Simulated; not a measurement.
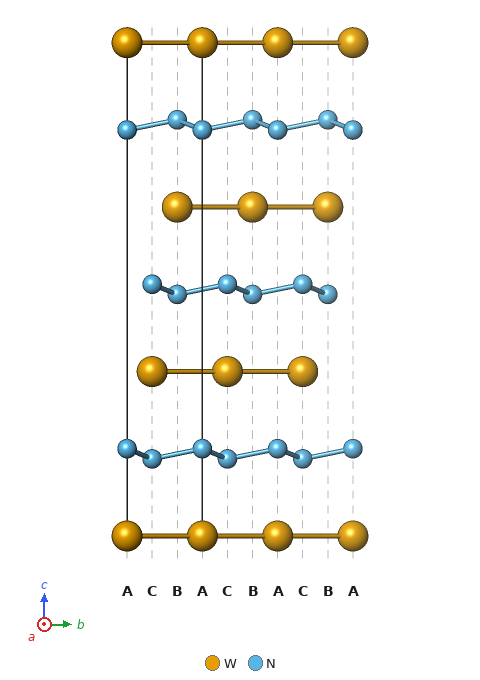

Projection along an edge of the hexagonal mesh, stacking direction c upwards. The dashed lines mark the three columns A (0, 0), B (1/3, 2/3) and C (2/3, 1/3). The sequence starts with the first layer at or above the cell's origin.

WN₂. Coordinates: a calculation's input that goes back to an entry of the Crystallography Open Database (an earlier step may have relaxed or displaced it).

> List the layers of one repeat.

W(A) – N(C) – N(A) – W(C) – N(B) – N(C) – W(B) – N(A) – N(B) (nine layers in 16.40 Å).

Heights of the layers:

| layer | atoms (column) | height (Å) | to next (Å) |
| --- | --- | --- | --- |
| 1 | W(A) | 0.00 | 2.56 |
| 2 | N(C) | 2.56 | 0.34 |
| 3 | N(A) | 2.90 | 2.56 |
| 4 | W(C) | 5.47 | 2.56 |
| 5 | N(B) | 8.03 | 0.34 |
| 6 | N(C) | 8.37 | 2.56 |
| 7 | W(B) | 10.93 | 2.56 |
| 8 | N(A) | 13.50 | 0.34 |
| 9 | N(B) | 13.84 | 2.56 |

Timing: the run behind this (3 atoms in its input) took 3.2 min of wall time on one thread (processor not recorded). The program was a development build.
